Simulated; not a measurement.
# Fermi surface of VRu (P4/mmm)

The calculation's input:

```yaml
crystal:
  lattice:
    - [2.944, 0.0, 0.0]
    - [0.0, 2.944, 0.0]
    - [0.0, 0.0, 3.126]
  atoms:
    - { symbol: V, position: [0.5, 0.5, 0.5] }
    - { symbol: Ru, position: [0.0, 0.0, 0.0] }
basis:
  ecutwfc: 420
kpoints:
  mp_grid: { grid: [14, 14, 12] }
hamiltonian:
  xc: pbe
  pseudopotentials: { kind: paw }
scf:
  occupations: { method: gaussian, width: 0.05 }
output:
  forces: true
  eigenvalues: true
  eigenstates:
    nscf_kmesh: { grid: [24, 24, 22] }
    top_band: c6
    de_dk: true
    localisation: true
  stress: true
checkpoint:
  write: ck
  compress: false
  write_wavefunctions: false
  write_every: 100000
```

Run with:

```sh
dft run input.yaml --threads 1 --pin off --max-ram 3072MiB --backend cpu --events-out ev --progress --plain --runs-dir out
```

Computed with DFT PBE, scalar-relativistic, plane waves, PAW; levels and slopes on a dense k mesh at the converged density. No spin polarisation. The levels come from a k mesh of 24×24×22 points. Unrelaxed database geometry.

### 1. The sheets

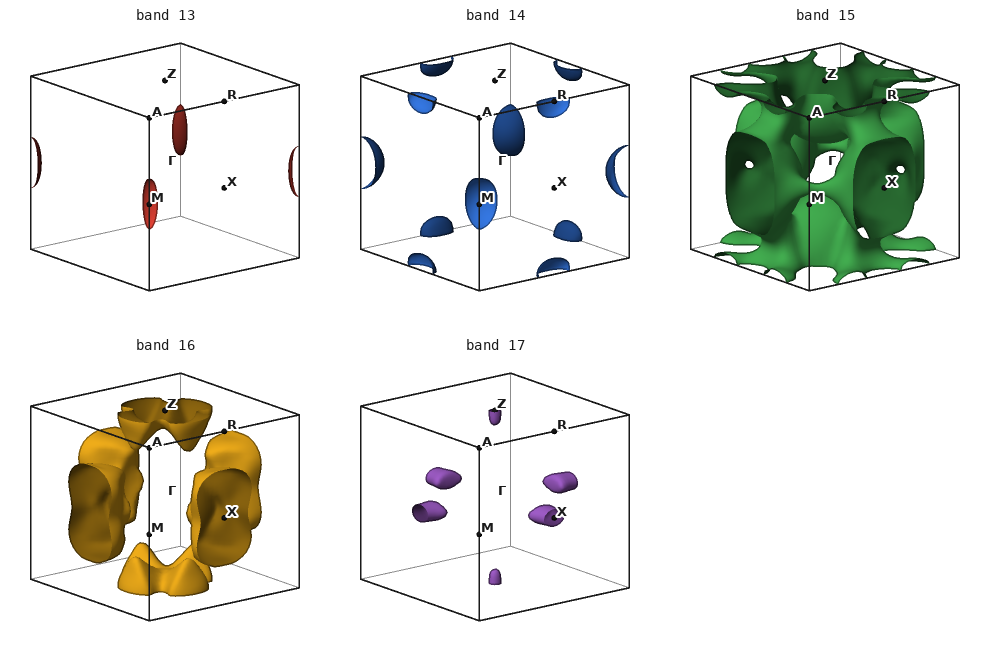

Computed Fermi surface of this crystal. Each panel holds one band. The brighter face of a sheet looks towards empty states.

Question: Summarise the topology of this Fermi surface.

Answer: Five bands cross the Fermi level; this is a three-dimensional metal.

Band 13: one hole pocket centred at M (0.22 % of the zone).
Band 14: one hole pocket centred at M (1.0 % of the zone) and two hole pockets centred at R (each 0.29 % of the zone).
Band 15: a multiply connected open sheet, with filled and empty regions both running through the repeated zones in all directions (the band is filled at Z and X and empty at Γ, M, A and R).
Band 16: two electron pockets centred at X (each 5.0 % of the zone) and one electron pocket centred at Z (3.7 % of the zone).
Band 17: two electron pockets centred at X (each 0.30 % of the zone) and one electron pocket centred at Z, no more than about three mesh steps wide (0.06 % of the zone).
A pocket cut by a face of the zone is counted once with the part on the opposite face.

### 2. Speeds

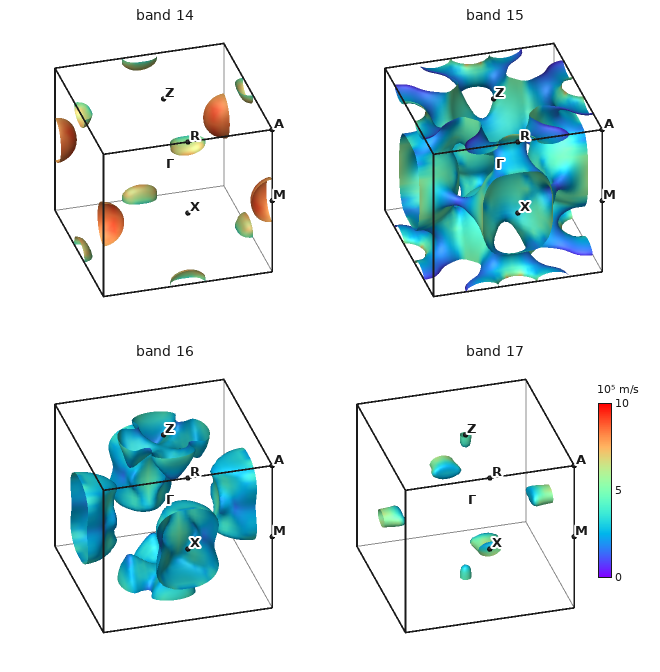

Fermi surface of this crystal (the four sheets of greatest area among five bands), coloured by the Fermi speed.

Question: Give the range and mean of the Fermi speed for each band.

Answer: Band 14: 4.4 to 8.9 × 10⁵ m/s over most of the sheet, 7.1 × 10⁵ m/s on average over states. Band 15: 1.6 to 5.2 × 10⁵ m/s over most of the sheet, 2.8 × 10⁵ m/s on average over states. Band 16: 2.0 to 4.0 × 10⁵ m/s over most of the sheet, 2.8 × 10⁵ m/s on average over states. Band 17: 2.5 to 6.3 × 10⁵ m/s over most of the sheet, 3.8 × 10⁵ m/s on average over states.

Question: Which of these bands adds most to the density of states at the Fermi level?

Answer: Band 15, with 2.1 of 3.5 states/eV per cell.

### 3. Cuts and bands

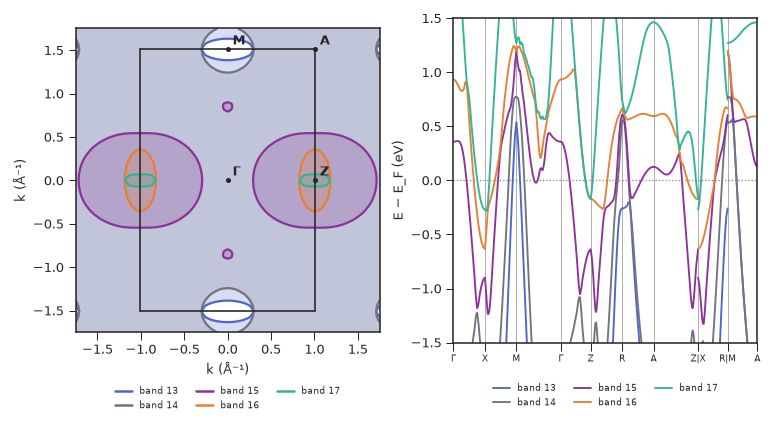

This crystal: cut through the Fermi surface in the plane through Γ, Z and M, filled states shaded, and the bands that cross the Fermi level.

Question: Give each band's level at the labelled points, in eV from the Fermi level.

Answer:
```
   band      Γ      Z      M      A      R      X
band 13  below  below  +0.54  below  −0.26  below
band 14  below  below  +0.77  below  +0.55  below
band 15  +0.36  −0.64  +1.19  +0.13  +0.61  −0.90
band 16  +0.93  −0.17  +1.19  +0.59  +0.66  −0.63
band 17  above  −0.17  +1.27  +1.46  +0.74  −0.27
```

Negative values are filled states; "above" and "below" lie outside the plotted window.

Spin-orbit coupling is left out; with Ru it can split, shift or remove sheets. A magnetic state wasn't tried and may lie lower. Necks and pockets thinner than about two mesh steps aren't resolved, so separate pockets may in truth be joined.

The run (self-consistency and the dense mesh) took 42 s on 1 thread of Arm Neoverse V1, with other jobs on the host, peak memory 0.54 GiB.
